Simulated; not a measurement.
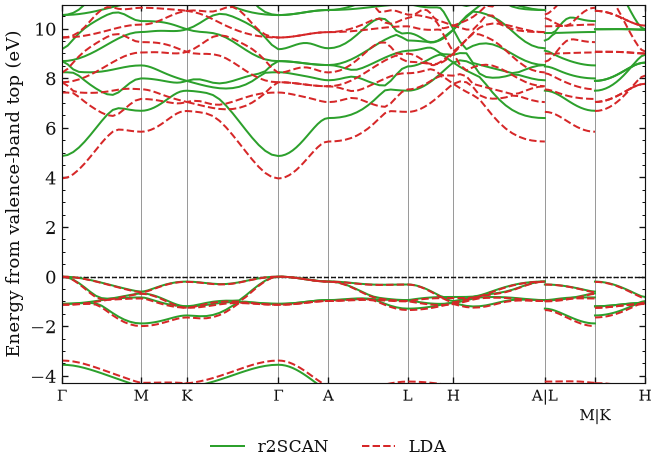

Band structures of CaH$_{2}$O$_{2}$, space group P-3m1 (No. 164), 5 atoms in the cell (a = 3.589 Å, c = 4.911 Å (hexagonal axes)), by two methods on the same cell. Each is counted from its own valence-band top.

How do the methods compare?

Answer. r2SCAN gives a gap of 4.87 eV along the path and LDA gives a gap of 3.96 eV along the path. Over the top 3 filled bands the two differ by 0.03 eV on average.

Settings. r2SCAN: built-in PAW, no spin polarisation, no spin-orbit coupling, 9×9×6 k mesh, 500 eV cutoff, Fermi-Dirac smearing of 0.05 eV. LDA: built-in PAW, no spin polarisation, no spin-orbit coupling, 9×9×6 k mesh, 420 eV cutoff, Fermi-Dirac smearing of 0.05 eV.

The PAW data sets were made with another functional. LDA, GGA and most meta-GGA functionals understate gaps.

Wall time of the runs with 5 atoms in the input: LDA band structure, 7.2 s on one thread of Intel Xeon at 2.3 GHz; r2SCAN band structure, 12 s on 2 threads of Intel Xeon at 2.7 GHz. This isn't a like-for-like benchmark. The hosts were shared, and the program was a development build.
